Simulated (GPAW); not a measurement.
This input was run:

```python
from ase import Atoms
from ase.dft.bandgap import bandgap
from ase.io import write
from ase.units import GPa
from gpaw import GPAW, PW

atoms = Atoms(['Te', 'Te', 'Te', 'Te', 'Mo', 'Mo'],
              cell=[[3.5182, 0.0, 0.0],
                    [-1.7591, 3.0468505756, 0.0],
                    [0.0, 0.0, 13.9736]],
              scaled_positions=[[0.6666666667, 0.3333333333, 0.379],
                                [0.3333333333, 0.6666666667, 0.879],
                                [0.6666666667, 0.3333333333, 0.121],
                                [0.3333333333, 0.6666666667, 0.621],
                                [0.6666666667, 0.3333333333, 0.75],
                                [0.3333333333, 0.6666666667, 0.25]],
              pbc=True)

calc = GPAW(mode=PW(600),
            xc='MGGA_X_R2SCAN+MGGA_C_R2SCAN',
            kpts={'size': (6, 6, 2), 'gamma': True},
            occupations={'name': 'fermi-dirac', 'width': 0.05},
            nbands=46,
            convergence={'density': 1e-05, 'energy': 1e-05},
            maxiter=150,
            txt='gpaw.txt')
atoms.calc = calc
energy = atoms.get_potential_energy()
forces = atoms.get_forces()
stress = atoms.get_stress()
calc.write('gs.gpw')
write('result.traj', atoms)
print(f'Energy: {energy:.6f} eV')
print('Forces (eV/A):')
print(forces.round(4))
print('Stress (GPa):', (stress / GPa).round(3))
print('Fermi level:', round(calc.get_fermi_level(), 4), 'eV')
print(f'Gap: {bandgap(calc)[0]:.4f} eV, direct: {bandgap(calc, direct=True)[0]:.4f} eV')

path = atoms.cell.bandpath('GMKGALHA,LM,KH', npoints=100, eps=1e-4)
bs_calc = calc.fixed_density(kpts=path, symmetry='off', nbands=73,
                             convergence={'bands': 'CBM+6.0', 'eigenstates': 1e-6}, txt='bands.txt')
bs = bs_calc.band_structure()
bs.write('bs.json')
print(f'Gap on the path: {bandgap(bs_calc)[0]:.4f} eV')
```

System: MoTe₂, space group P6_3/mmc, 6 atoms in the cell.

Computed with GPAW 26.7.0: r2SCAN, GPAW PAW data sets (gpaw-data 1.2.1), no spin polarisation, no spin-orbit coupling, 6×6×2 k mesh, 600 eV cutoff, Fermi-Dirac smearing of 0.05 eV.

What does the calculation give for the electronic structure? The path is Γ–M–K–Γ–A–L–H–A|L–M|K–H.

The material is gapped. The gap along this path is 0.82 eV and indirect, from the valence-band top at Γ to the conduction-band bottom between K and Γ; the smallest direct gap is 1.12 eV, at K. At K the top valence band lies only 0.07 eV lower. The top valence level at Γ is a single band, not degenerate (spin aside). The top valence band spans 1.0 eV and the lowest conduction band 2.2 eV. The direct gaps are 1.12 eV at K, 1.77 eV at M and 3.02 eV at Γ.

The PAW data sets were made with another functional. Spin-orbit coupling is left out, which matters for Te and Mo. LDA, GGA and most meta-GGA functionals understate gaps.

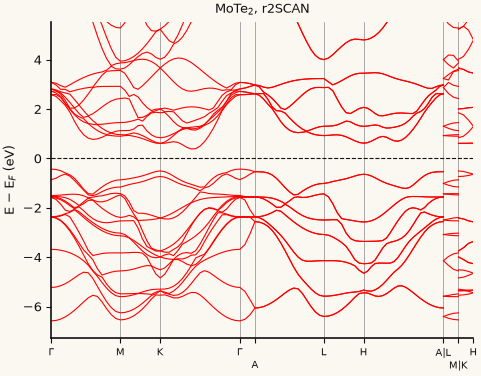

Band structure. Energies are counted from the Fermi level.

Run time: the r2SCAN band structure behind this (6 atoms in its input) took 17 min of wall time on one thread of Arm Neoverse V1. The host was shared with other jobs, which can slow a run.
